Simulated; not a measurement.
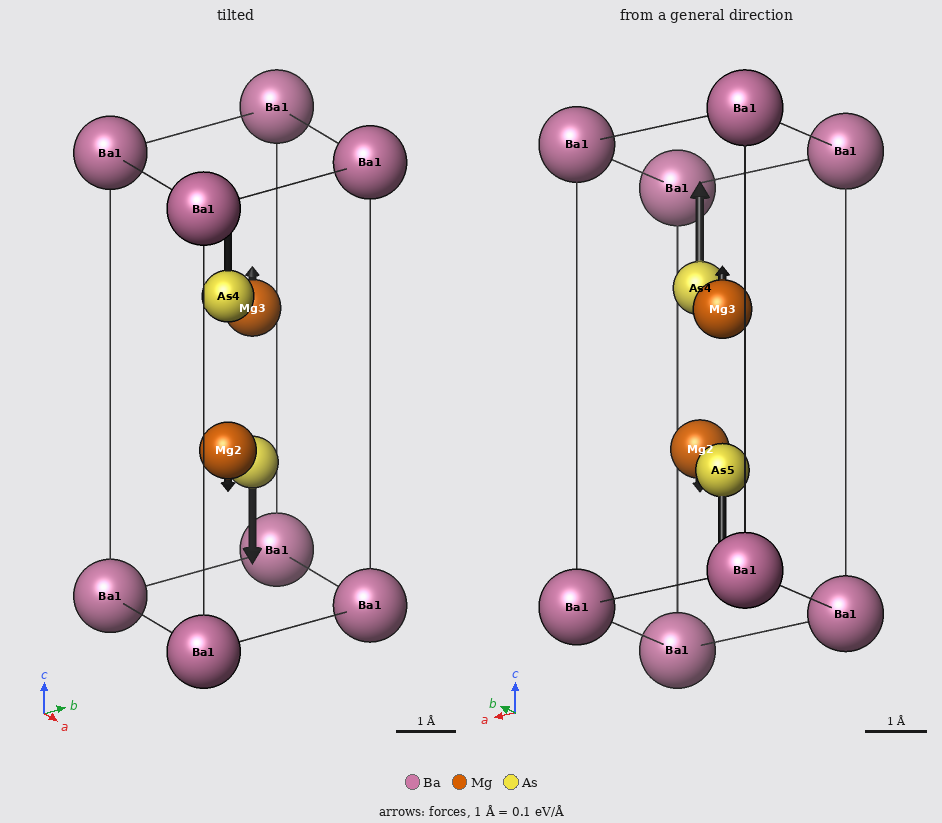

Spheres-only drawing of the structure, looking slightly off an axis and from a general direction. The frame is the simulation cell; atoms at its boundary are shown with their periodic copies. The arrows are the computed forces on the atoms.

System: BaMg$_{2}$As$_{2}$. All computed values are from the program, DFT, PBE, plane waves, PAW. Settings: an energy cutoff of 420 eV, a 6×6×4 k-point grid, Fermi-Dirac smearing of 0.02 eV, no spin polarisation.

Are the forces small enough to call this converged?

No. The atoms still feel forces of up to about 0.14 eV/Å, above a usual threshold of 0.01 to 0.03 eV/Å.

Where does the largest force act?

As4 and As5, about 0.14 eV/Å.

The structure was taken from a structure listed in the Materials Project. Earlier steps of the study, as a rule a relaxation of our own, may have changed the cell and positions, so they can lie some per cent off the listed ones. A calculation with the program used it as input.

Run time: the PBE single point behind this (5 atoms in its input) took 2.1 s of wall time on 4 threads of Arm Neoverse V2, with a peak memory of 0.44 GiB. The host was shared, so the time is rough. The program was a development build.
